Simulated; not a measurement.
Read the following structure.

Space group P3m1 (No. 156). a = 3.145 Å, b = 3.145 Å, c = 5.097 Å, α = 90.00°, β = 90.00°, γ = 120.00°
```
atom  site  symmetry       x       y       z
  Al    1a       3m.  0.0000  0.0000  0.9993
  Ga    1c       3m.  0.6667  0.3333  0.4972
   N    1c       3m.  0.6667  0.3333  0.1118
   N    1a       3m.  0.0000  0.0000  0.6282
```

**Say what kind of structure these coordinates give.**

The structure is one of AlGaN₂. Space group: P3m1 (No. 156). Lattice: primitive hexagonal. With Z = 1, the cell contains 1 Al, 1 Ga, 2 N. Each Al has four N in a tetrahedral arrangement at 1.89 to 1.90 Å. Around each Ga lie four N in a tetrahedral arrangement at 1.93 to 1.96 Å. N takes two kinds of site: 1c with three Al and one Ga in a tetrahedral arrangement (1.90 Å to Al, 1.96 Å to Ga); 1a with three Ga and one Al in a tetrahedral arrangement (1.93 Å to Ga, 1.89 Å to Al). The bonds build a three-dimensional framework.

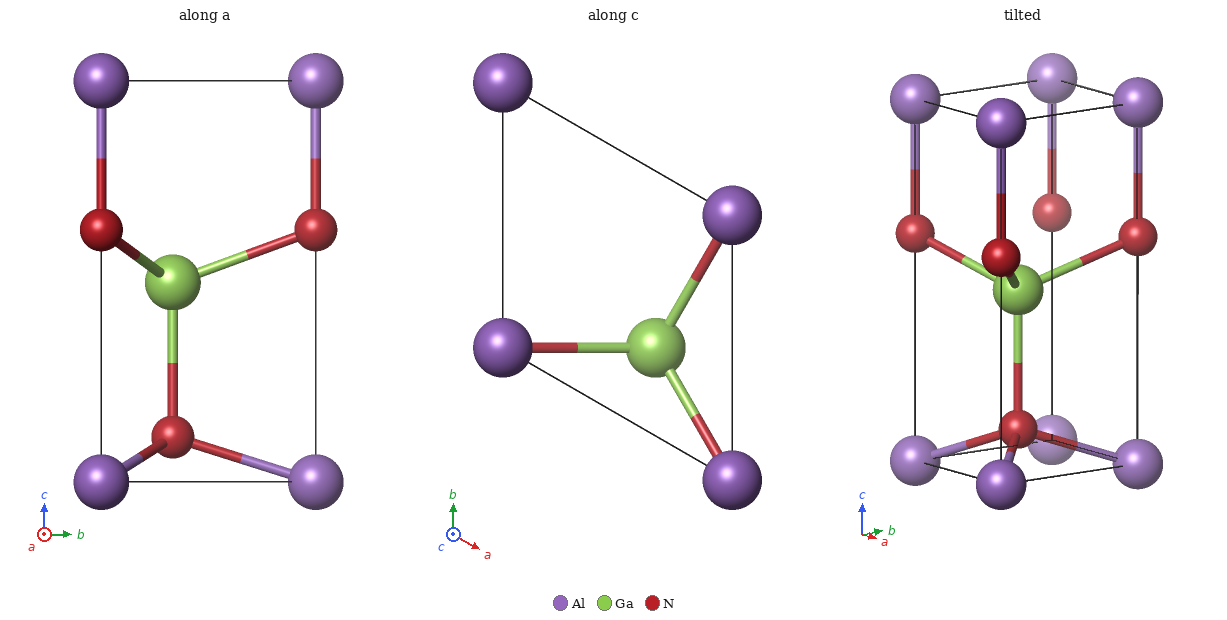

Ball-and-stick drawing of the structure, looking along the a axis, along the c axis and slightly off an axis. One conventional unit cell is framed, with atoms on its boundary repeated. Colours: aluminium purple, gallium green, nitrogen red.

Origin of the cell: a structure listed in the Materials Project. Earlier steps of the study, as a rule a relaxation of our own, may have changed the cell and positions, so they can lie some per cent off the listed ones. The program was used for an electronic-structure calculation on it.

Time and hardware: a run of the r2SCAN single point behind this (4 atoms in its input) needed 5.2 s on one thread of Intel Xeon Platinum 8488C (Sapphire Rapids), with a peak memory of 0.47 GiB. Launch command: `dft run input.yaml --threads 1 --pin off --max-ram 2560MiB --backend cpu --events-out ev --progress --plain --runs-dir out`. The host was shared, so the time is rough. The program was a development build.
